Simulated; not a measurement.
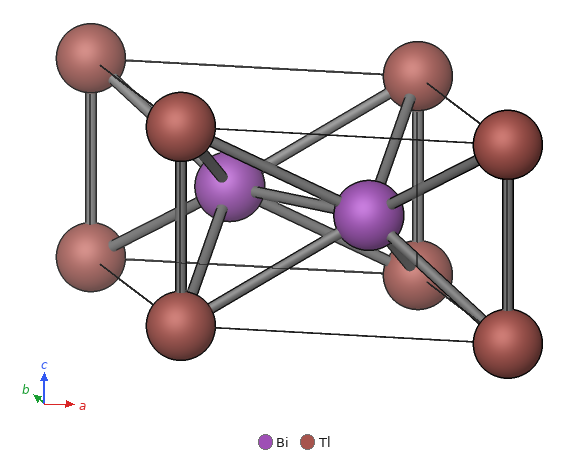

The figure gives a ball-and-stick picture of the atoms, viewed slightly off an axis. The lines enclose the conventional unit cell; boundary atoms appear with their images.

Contacts drawn as bonds: Bi–Bi up to 3.43 Å, Bi–Tl up to 3.81 Å, Tl–Tl up to 3.96 Å (cut-off distances).

**What is the formula unit?**

TlBi₂. The cell holds 1 Tl, 2 Bi, counting shared atoms by their share.

**What lattice type does the structure have?**

Primitive hexagonal.

**Give the space group.**

P6/mmm (No. 191), with Bi on 2d and Tl on 1a.

**Identify the structure type.**

AlB₂ type.

It derives from a structure listed in the Materials Project. Atoms and cell were optimised with DFT PBE, scalar-relativistic, plane waves, PAW.

Cost: the PBE cell relaxation behind this (3 atoms in its input) took 3.4 s (wall time) on 8 threads of Intel Xeon 6975P-C (Granite Rapids), with a peak memory of 0.61 GiB. The host was shared, so the time is rough. The program was a development build.
